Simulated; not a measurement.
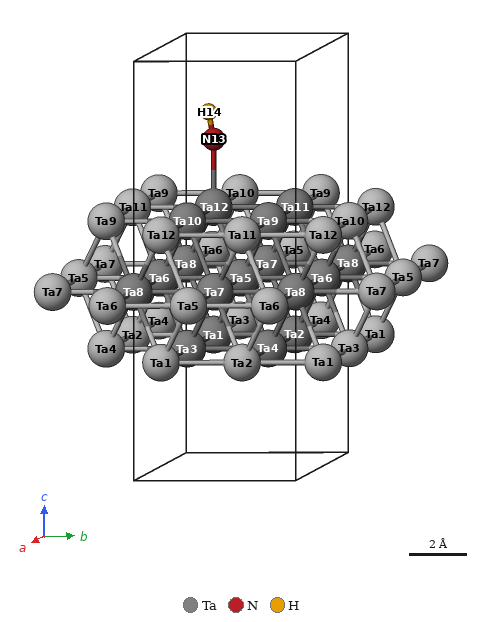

*The starting structure (ball-and-stick view of the cell of the calculation, with the vacuum cut short, seen slightly off an axis; neighbours outside the cell are drawn fainter; atoms are numbered from 1 in the order of the input). An atom can appear more than once, as a periodic image.*

## Run report: Ta12HN, geometry relaxation (part 1 of 3)

- system: Ta12HN (slab, 14 atoms in the cell)
- method: DFT PBE+D3(BJ), scalar-relativistic, plane waves, PAW, no spin polarisation

The structure derives from an entry of the Crystallography Open Database. The input holds or restrains some coordinates. It belongs to a series of runs on one base structure; here: NH put at a top Ta site. Figures and captions count atoms from 1; the log counts them from 0 in places.

Input:
```yaml
crystal:
  lattice:
    - [5.6896945747, 0.0, 0.0]
    - [-1.8965648582, 5.3642954889, 0.0]
    - [0.0, 0.0, 24.6456161668]
  atoms:
    - { symbol: Ta, position: [0.25, 0.25, 0.3448889223] }
    - { symbol: Ta, position: [0.25, 0.75, 0.3448889223] }
    - { symbol: Ta, position: [0.75, 0.25, 0.3448889223] }
    - { symbol: Ta, position: [0.75, 0.75, 0.3448889223] }
    - { symbol: Ta, position: [0.5, 0.5, 0.4373086221] }
    - { symbol: Ta, position: [0.5, 0.0, 0.4373086221] }
    - { symbol: Ta, position: [0.0, 0.5, 0.4373086221] }
    - { symbol: Ta, position: [0.0, 0.0, 0.4373086221] }
    - { symbol: Ta, position: [0.75, 0.75, 0.5295310033] }
    - { symbol: Ta, position: [0.75, 0.25, 0.5295310033] }
    - { symbol: Ta, position: [0.25, 0.75, 0.5295310033] }
    - { symbol: Ta, position: [0.25, 0.25, 0.5295310033] }
    - { symbol: "N", position: [0.25, 0.25, 0.6277229082] }
    - { symbol: H, position: [0.2680765589, 0.225282117, 0.6682980756] }
basis:
  ecutwfc: 420
kpoints:
  mp_grid: { grid: [6, 6, 1] }
hamiltonian:
  xc: pbe
  dispersion: d3bj
scf:
  occupations: { method: gaussian, width: 0.1 }
output:
  forces: true
  eigenvalues: true
  write_density: true
  write_potential: true
  elf: true
  volumetric_format: npy
relax:
  adjacent_minimum: "off"
  f_tol: 0.03
  max_steps: 70
  constraints: [{ sites: [0, 1, 2, 3] }]
efield:
  axis: 3
  dipole_correction: true
  ramp_width: 0.04
```

Hardware: 4 threads of Intel Xeon (Granite Rapids), 32 GiB of memory available, shared host.

Command:
```bash
dft run input.yaml --threads 4 --pin off --max-ram 10240MiB --backend cpu --events-out ev --progress --plain --runs-dir out
```

What the program printed:
```
Engine: dft, x86_64-unknown-linux-gnu
Pseudopotentials: kind: paw
Pseudopotential: Ta, paw, valence charge 13, recommended cutoff 420 eV (normal), Ta.paw
Pseudopotential: N, paw, valence charge 5, recommended cutoff 420 eV (normal), N.paw
Pseudopotential: H, paw, valence charge 1, recommended cutoff 420 eV (normal), H.paw
Functional definition: PBE
  parameter kappa = 0.804
  parameter beta = 0.06672455060314922
  exchange = pbe_x(kappa = kappa, mu = beta*pi^2/3)
  correlation = pbe_c(beta = beta)
Crystal: 14 atoms, lattice volume = 752.214 Å³
Basis set: ecut = 420 eV, 14687 PW (Γ), exchange–correlation on 80×80×360 points (8 copies of the dense FFT grid, shifted against one another)
Bands: 98, of which v1, the nominal top of the filled ones, is band 81 counted from 1 (80 counted from 0)
Symmetry: 1 space group operations
Space group: P1 (ITA 1), of the structure as read, at distance tolerance 9.1e-5 Å
k-points: 20 of 36 (time reversal used)
Non-local potential: Ta, projectors of the file, l = 0: 3, l = 1: 2, l = 2: 2, l = 3: 1
Non-local potential: N, projectors of the file, l = 0: 2, l = 1: 2, l = 2: 1
Non-local potential: H, projectors of the file, l = 0: 2, l = 1: 1
PAW form: soft (Blöchl's): semilocal exchange-correlation on the pseudo side does not see the compensation charge
PAW one-centre angular grid: Ta, 590 points (default); XC on 64 Gauss nodes
PAW one-centre angular grid: N, 110 points (default); XC on 64 Gauss nodes
PAW one-centre angular grid: H, 110 points (default); XC on 64 Gauss nodes
Initial density: superposition of atomic densities (neutral atoms: chi_scale 0, normalization atom), corrected by the library's trained network
Initial wavefunctions: pseudopotential atomic-orbital guess
Functional: x = pbe(κ = 0.804, μ = 0.2195149727645171), c = pbe(β = 0.06672455060314922)
SCF iter   1: F=—  HF=-119581.811812 eV  |F-HF|=—  |Δ(HF+E_count)|=         —  Δρ=6.78e-3  dr2=5.00e0  ethr=1.77e-3  p=-0.027 e·Å  D=-6.38e-3 V/Å  ΔV_dip=0.16 eV  dr2_dipole=1.23e0  V_vac-E_F(+/−)=4.91/4.76 eV  ⟨swp⟩=10.1  Hψ=9523  notcnv=0
efield: sawtooth ramp at fractional position 0.9866 (placed from the atoms, in the widest stretch of the axis that holds none; the zero of the levels goes with the place), width 0.0400; the density the first Hamiltonian is built on has a dipole p = -0.027 e·Å; the dipole correction subtracts the counter field D = -6.38e-3 V/Å, which shifts the + side's vacuum level by +0.16 eV against the − side's; the planar-averaged density in the ramp window peaks in size at 1.9e-5 e/Å³
preconditioner: auto → LDOS  [metal: Δε(μ)=0.015 eV  Ē_g=4.044 eV  σ=0.100 eV  W_gap=0.08  n_scr=108 (ndim 8)  ℏωp=11.0 eV  f_vac=0.610  D(μ)=12.78/eV (n_scr^D=74)  β→1.0]
SCF iter   2: F=—  HF=-119581.680752 eV  |F-HF|=—  |Δ(HF+E_count)|=   1.31e-1  Δρ=3.05e-3  dr2=7.82e-1  ethr=1.77e-3  p=0.027 e·Å  D=6.48e-3 V/Å  ΔV_dip=-0.16 eV  dr2_dipole=1.59e-1  V_vac-E_F(+/−)=4.59/4.75 eV  ⟨swp⟩=2.6  Hψ=2435  notcnv=0  defer=83
SCF iter   3: F=—  HF=-119581.661700 eV  |F-HF|=—  |Δ(HF+E_count)|=   1.91e-2  Δρ=7.17e-4  dr2=2.45e-2  ethr=4.83e-4  p=0.022 e·Å  D=5.22e-3 V/Å  ΔV_dip=-0.13 eV  dr2_dipole=3.81e-3  V_vac-E_F(+/−)=4.64/4.77 eV  ⟨swp⟩=1.9  Hψ=2363  notcnv=0  defer=118
SCF iter   4: F=—  HF=-119581.660665 eV  |F-HF|=—  |Δ(HF+E_count)|=   1.03e-3  Δρ=2.26e-4  dr2=6.45e-4  ethr=1.51e-5  p=0.024 e·Å  D=5.85e-3 V/Å  ΔV_dip=-0.14 eV  dr2_dipole=8.08e-5  V_vac-E_F(+/−)=4.63/4.77 eV  ⟨swp⟩=2.0  Hψ=2573  notcnv=0  defer=118
SCF iter   5: F=—  HF=-119581.660996 eV  |F-HF|=—  |Δ(HF+E_count)|=   3.31e-4  Δρ=6.72e-5  dr2=5.90e-5  ethr=3.98e-7  p=0.026 e·Å  D=6.24e-3 V/Å  ΔV_dip=-0.15 eV  dr2_dipole=8.04e-6  V_vac-E_F(+/−)=4.63/4.78 eV  ⟨swp⟩=2.5  Hψ=2874  notcnv=0  defer=92
SCF iter   6: F=-119581.661027 eV  HF=-119581.661026 eV  |F-HF|=1.32e-6  |Δ(HF+E_count)|=   2.90e-5  Δρ=2.30e-5  dr2=7.63e-6  ethr=1.39e-8  p=0.026 e·Å  D=6.20e-3 V/Å  ΔV_dip=-0.15 eV  dr2_dipole=1.03e-9  V_vac-E_F(+/−)=4.63/4.78 eV  ⟨swp⟩=26.2  Hψ=22962  notcnv=0
SCF 1 converged in 6 iterations: F = -119581.661027 eV  dr2 = 7.63e-6
  greatest PAW one-centre occupation: 1.000 electrons in one spin orbital (limit 2), on the Ta atom at site 3 (counted from 0), in its partial waves of l = 0
relax step   1: F+E_penalty+E_count = -119581.66102685 eV  Δ(F+E_penalty+E_count) = +0.000e0 eV  max|allowed force component| = 5.160e0 eV/Å  Δτ_max = 0.0000 Å  (6 SCF iters, dr2 threshold 2.25e-5 eV, accepted)
Initial density: handed on by an earlier stage of this run
Initial wavefunctions: those handed on with the density
iter 1 solved again at ethr=6.79e-4 eV; its pass at ethr=3.10e-3 eV (dr2=1.10e0 eV) is discarded
SCF iter   1: F=—  HF=-119583.316755 eV  |F-HF|=—  |Δ(HF+E_count)|=         —  Δρ=7.77e-3  dr2=1.19e0  ethr=6.79e-4  p=0.026 e·Å  D=6.20e-3 V/Å  ΔV_dip=-0.15 eV  dr2_dipole=8.65e-2  V_vac-E_F(+/−)=4.64/4.79 eV  ⟨swp⟩=1.6  Hψ=6457  notcnv=0  defer=117
efield: sawtooth ramp at fractional position 0.9866 (handed on by an earlier solve), width 0.0400; the density the first Hamiltonian is built on has a dipole p = 0.026 e·Å; the dipole correction subtracts the counter field D = 6.20e-3 V/Å, which shifts the + side's vacuum level by -0.15 eV against the − side's; the planar-averaged density in the ramp window peaks in size at 2.3e-6 e/Å³
eigensolver tolerance schedule calibrated: the retry pair's looser diagonalisation under-reported the residual by θ = 0.08 (0.11/decade); ethr = c·dr2/N_el runs at the constant in force after the calibration composes with the one it found (an armed cap, an earlier calibration), c = 7.6e-2
preconditioner: auto → LDOS  [metal: Δε(μ)=0.032 eV  Ē_g=4.092 eV  σ=0.100 eV  W_gap=0.17  n_scr=108 (ndim 8)  ℏωp=11.0 eV  f_vac=0.610  D(μ)=16.77/eV (n_scr^D=98)  β→1.0]
SCF iter   2: F=—  HF=-119583.205356 eV  |F-HF|=—  |Δ(HF+E_count)|=   1.11e-1  Δρ=3.69e-3  dr2=1.63e-1  ethr=5.58e-4  p=0.125 e·Å  D=3.01e-2 V/Å  ΔV_dip=-0.74 eV  dr2_dipole=2.24e-3  V_vac-E_F(+/−)=4.04/4.78 eV  ⟨swp⟩=3.0  Hψ=3959  notcnv=0  defer=117
SCF iter   3: F=—  HF=-119583.166906 eV  |F-HF|=—  |Δ(HF+E_count)|=   3.85e-2  Δρ=8.42e-4  dr2=1.43e-2  ethr=7.63e-5  p=0.078 e·Å  D=1.88e-2 V/Å  ΔV_dip=-0.46 eV  dr2_dipole=8.84e-4  V_vac-E_F(+/−)=4.32/4.78 eV  ⟨swp⟩=3.0  Hψ=3745  notcnv=0  defer=121
SCF iter   4: F=—  HF=-119583.164797 eV  |F-HF|=—  |Δ(HF+E_count)|=   2.11e-3  Δρ=2.31e-4  dr2=1.13e-3  ethr=6.70e-6  p=0.079 e·Å  D=1.90e-2 V/Å  ΔV_dip=-0.47 eV  dr2_dipole=4.77e-5  V_vac-E_F(+/−)=4.31/4.78 eV  ⟨swp⟩=2.1  Hψ=3068  notcnv=0  defer=121
SCF iter   5: F=-119583.164719 eV  HF=-119583.164725 eV  |F-HF|=5.85e-6  |Δ(HF+E_count)|=   7.25e-5  Δρ=7.16e-5  dr2=6.25e-5  ethr=4.70e-8  p=0.081 e·Å  D=1.94e-2 V/Å  ΔV_dip=-0.48 eV  dr2_dipole=1.73e-7  V_vac-E_F(+/−)=4.30/4.78 eV  ⟨swp⟩=26.5  Hψ=23457  notcnv=0
SCF 2 converged in 5 iterations: F = -119583.164719 eV  dr2 = 6.25e-5
relax step   2: F+E_penalty+E_count = -119583.16471906 eV  Δ(F+E_penalty+E_count) = -1.504e0 eV  max|allowed force component| = 3.795e0 eV/Å  Δτ_max = 0.1926 Å  (5 SCF iters, dr2 threshold 1.00e-4 eV, accepted)
[... from here on the SCF iterations and repeated set-up lines of each step are left out, up to the last step ...]
SCF 3 converged in 6 iterations: F = -119583.569388 eV  dr2 = 2.24e-5
relax step   3: F+E_penalty+E_count = -119583.56938784 eV  Δ(F+E_penalty+E_count) = -4.047e-1 eV  max|allowed force component| = 5.452e0 eV/Å  Δτ_max = 0.1948 Å  (6 SCF iters, dr2 threshold 1.00e-4 eV, accepted)
SCF 4 converged in 6 iterations: F = -119583.871623 eV  dr2 = 3.86e-5
relax step   4: F+E_penalty+E_count = -119583.87162334 eV  Δ(F+E_penalty+E_count) = -3.022e-1 eV  max|allowed force component| = 6.519e-1 eV/Å  Δτ_max = 0.1940 Å  (6 SCF iters, dr2 threshold 1.00e-4 eV, accepted)
SCF 5 converged in 6 iterations: F = -119583.891802 eV  dr2 = 2.08e-5
relax step   5: F+E_penalty+E_count = -119583.89180155 eV  Δ(F+E_penalty+E_count) = -2.018e-2 eV  max|allowed force component| = 2.172e-1 eV/Å  Δτ_max = 0.1800 Å  (6 SCF iters, dr2 threshold 2.66e-5 eV, accepted)
SCF 6 converged in 6 iterations: F = -119583.945851 eV  dr2 = 2.55e-6
relax step   6: F+E_penalty+E_count = -119583.94585117 eV  Δ(F+E_penalty+E_count) = -5.405e-2 eV  max|allowed force component| = 3.236e-1 eV/Å  Δτ_max = 0.1947 Å  (6 SCF iters, dr2 threshold 2.95e-6 eV, accepted)
SCF 7 converged in 6 iterations: F = -119584.038590 eV  dr2 = 2.40e-6
relax step   7: F+E_penalty+E_count = -119584.03859026 eV  Δ(F+E_penalty+E_count) = -9.274e-2 eV  max|allowed force component| = 4.647e-1 eV/Å  Δτ_max = 0.1918 Å  (6 SCF iters, dr2 threshold 1.16e-5 eV, accepted)
SCF 8 converged in 5 iterations: F = -119584.191160 eV  dr2 = 1.81e-5
relax step   8: F+E_penalty+E_count = -119584.19115997 eV  Δ(F+E_penalty+E_count) = -1.526e-1 eV  max|allowed force component| = 6.096e-1 eV/Å  Δτ_max = 0.1955 Å  (5 SCF iters, dr2 threshold 1.00e-4 eV, accepted)
SCF 9 converged in 5 iterations: F = -119584.410886 eV  dr2 = 4.01e-5
relax step   9: F+E_penalty+E_count = -119584.41088623 eV  Δ(F+E_penalty+E_count) = -2.197e-1 eV  max|allowed force component| = 7.724e-1 eV/Å  Δτ_max = 0.1957 Å  (5 SCF iters, dr2 threshold 1.00e-4 eV, accepted)
SCF 10 converged in 5 iterations: F = -119584.715245 eV  dr2 = 5.01e-5
relax step  10: F+E_penalty+E_count = -119584.71524531 eV  Δ(F+E_penalty+E_count) = -3.044e-1 eV  max|allowed force component| = 9.795e-1 eV/Å  Δτ_max = 0.1956 Å  (5 SCF iters, dr2 threshold 1.00e-4 eV, accepted)
SCF 11 converged in 5 iterations: F = -119585.096956 eV  dr2 = 3.97e-5
relax step  11: F+E_penalty+E_count = -119585.09695571 eV  Δ(F+E_penalty+E_count) = -3.817e-1 eV  max|allowed force component| = 1.122e0 eV/Å  Δτ_max = 0.1949 Å  (5 SCF iters, dr2 threshold 1.00e-4 eV, accepted)
SCF 12 converged in 5 iterations: F = -119585.457344 eV  dr2 = 2.21e-5
relax step  12: F+E_penalty+E_count = -119585.45734393 eV  Δ(F+E_penalty+E_count) = -3.604e-1 eV  max|allowed force component| = 1.195e0 eV/Å  Δτ_max = 0.1942 Å  (5 SCF iters, dr2 threshold 1.00e-4 eV, accepted)
SCF 13 converged in 6 iterations: F = -119585.761660 eV  dr2 = 7.00e-6
relax step  13: F+E_penalty+E_count = -119585.76166027 eV  Δ(F+E_penalty+E_count) = -3.043e-1 eV  max|allowed force component| = 9.692e-1 eV/Å  Δτ_max = 0.1947 Å  (6 SCF iters, dr2 threshold 1.00e-4 eV, accepted)
SCF 14 converged in 5 iterations: F = -119585.903251 eV  dr2 = 2.07e-5
relax step  14: F+E_penalty+E_count = -119585.90325060 eV  Δ(F+E_penalty+E_count) = -1.416e-1 eV  max|allowed force component| = 8.367e-1 eV/Å  Δτ_max = 0.1908 Å  (5 SCF iters, dr2 threshold 1.00e-4 eV, accepted)
SCF 15 converged in 5 iterations: F = -119585.995111 eV  dr2 = 2.49e-5
relax step  15: F+E_penalty+E_count = -119585.99511128 eV  Δ(F+E_penalty+E_count) = -9.186e-2 eV  max|allowed force component| = 3.836e-1 eV/Å  Δτ_max = 0.1905 Å  (5 SCF iters, dr2 threshold 1.00e-4 eV, accepted)
SCF 16 converged in 5 iterations: F = -119586.028115 eV  dr2 = 9.09e-6
relax step  16: F+E_penalty+E_count = -119586.02811519 eV  Δ(F+E_penalty+E_count) = -3.300e-2 eV  max|allowed force component| = 3.086e-1 eV/Å  Δτ_max = 0.2000 Å  (5 SCF iters, dr2 threshold 3.09e-5 eV, accepted)
SCF 17 converged in 5 iterations: F = -119586.044112 eV  dr2 = 1.46e-5
relax step  17: F+E_penalty+E_count = -119586.04411155 eV  Δ(F+E_penalty+E_count) = -1.600e-2 eV  max|allowed force component| = 2.229e-1 eV/Å  Δτ_max = 0.1930 Å  (5 SCF iters, dr2 threshold 2.00e-5 eV, accepted)
SCF 18 converged in 5 iterations: F = -119586.054337 eV  dr2 = 6.48e-6
relax step  18: F+E_penalty+E_count = -119586.05433670 eV  Δ(F+E_penalty+E_count) = -1.023e-2 eV  max|allowed force component| = 9.541e-2 eV/Å  Δτ_max = 0.1588 Å  (5 SCF iters, dr2 threshold 2.59e-5 eV, accepted)
SCF 19 converged in 6 iterations: F = -119586.059991 eV  dr2 = 6.58e-7
relax step  19: F+E_penalty+E_count = -119586.05999092 eV  Δ(F+E_penalty+E_count) = -5.654e-3 eV  max|allowed force component| = 7.385e-2 eV/Å  Δτ_max = 0.1213 Å  (6 SCF iters, dr2 threshold 1.67e-6 eV, accepted)
SCF 20 converged in 6 iterations: F = -119586.060567 eV  dr2 = 3.84e-7
relax step  20: F+E_penalty+E_count = -119586.06056657 eV  Δ(F+E_penalty+E_count) = -5.756e-4 eV  max|allowed force component| = 5.561e-2 eV/Å  Δτ_max = 0.0586 Å  (6 SCF iters, dr2 threshold 9.99e-7 eV, accepted)
SCF 21 converged in 5 iterations: F = -119586.061058 eV  dr2 = 1.17e-6
```

Cost: the PBE+D3(BJ) relaxation behind this (14 atoms in its input) needed 8.6 min of wall time on 4 threads of Intel Xeon 6975P-C (Granite Rapids). The machine was shared, and the program was a development build.
